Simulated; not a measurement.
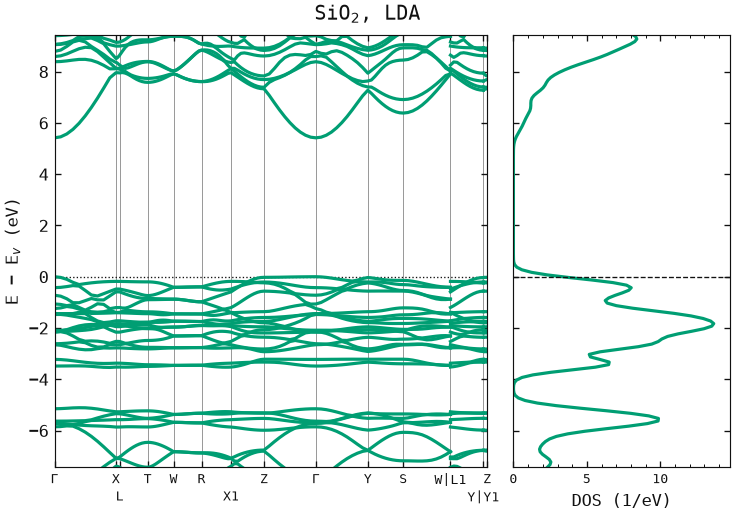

Band structure and density of states. Energies are counted from the top of the valence band. The DOS curve is built from the levels of the k mesh with Gaussians 0.55 eV wide, which also blur the band edges; ripples of that width can come from the mesh.

Structure: SiO2, space group Imma, 12 atoms in the primitive cell; a = 7.03 Å, b = 7.03 Å, c = 7.03 Å, α = 136.18°, β = 94.40°, γ = 101.64°.

Method: LDA, built-in PAW, no spin polarisation, no spin-orbit coupling, 6×6×6 k mesh, 420 eV cutoff, Fermi-Dirac smearing of 0.05 eV.

> Is there a gap? Give its size, its kind and where the band edges lie.

The bands leave a gap. The gap along this path is 5.42 eV and direct: both edges lie at Γ. At Z the top valence band lies only 0.02 eV lower.

> How much do the top valence band and the lowest conduction band disperse along the path?

The top valence band spans 0.4 eV and the lowest conduction band 2.5 eV.

> How many bands meet at the valence-band top?

The top valence level at Γ is a single band, not degenerate (spin aside).

> What are the direct gaps at L, X1 and Γ?

The direct gaps are 8.13 eV at L, 8.14 eV at X1 and 5.42 eV at Γ.

The PAW data sets were made with another functional. LDA, GGA and most meta-GGA functionals understate gaps. The usual form of SiO2 is α-quartz. In reduced coordinates of the cell that was run, X is (0.325, −0.325, −0.325), L is (0.292, −0.359, −0.292), T is (0, −0.5, 0), W is (−0.25, −0.25, −0.25), R is (0, 0, −0.5), X1 is (−0.325, 0.325, −0.675), Z is (−0.5, 0.5, −0.5), Y is (−0.466, −0.466, 0.466), S is (−0.5, 0, 0), L1 is (−0.292, −0.641, 0.292) and Y1 is (−0.534, 0.466, −0.466).

Cost: the LDA band structure behind this (12 atoms in its input) took 35 s of wall time on 4 threads of Arm Neoverse V1, with a peak memory of 1.1 GiB. Launch command: `dft run input.yaml --threads 4 --pin off --max-ram 11264MiB --backend cpu --events-out ev --progress --plain --runs-dir out`. The host was shared, and the program was a development build.
